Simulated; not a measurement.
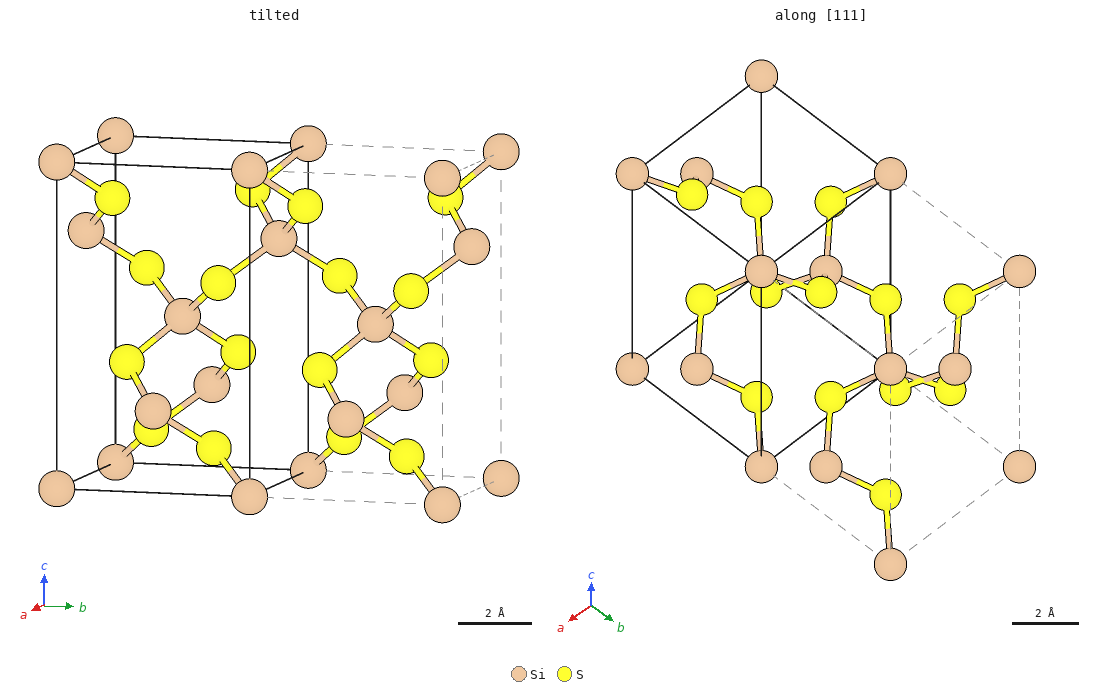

The image is a ball-and-stick drawing of a crystal, viewed slightly off an axis and along [111]. The solid frame is a single conventional unit cell within a 1×2×1 block. Cell: a = 5.557 Å, b = 5.557 Å, c = 9.089 Å, α = 90.00°, β = 90.00°, γ = 90.00°.

Describe the crystal.

- The solid is SiS2.
- Symmetry: I-42d (No. 122), body-centred tetragonal lattice.
- The cell has 12 atoms, namely 4 Si, 8 S.
- About every Si there are four S in a distorted tetrahedral arrangement at about 2.1 Å. The neighbours of S are two Si in a bent arrangement at about 2.1 Å.
- The bonds build a three-dimensional framework.

It goes back to a structure based on an entry of the Crystallography Open Database. The cell was then strained or its atoms displaced on purpose. An electronic-structure calculation with the program was run on it.

The PBE single point behind this (6 atoms in its input) took 3 s of wall time on 4 threads of Arm Neoverse V1, with a peak memory of 0.44 GiB. The host was shared, so the time is rough. The program was a development build.
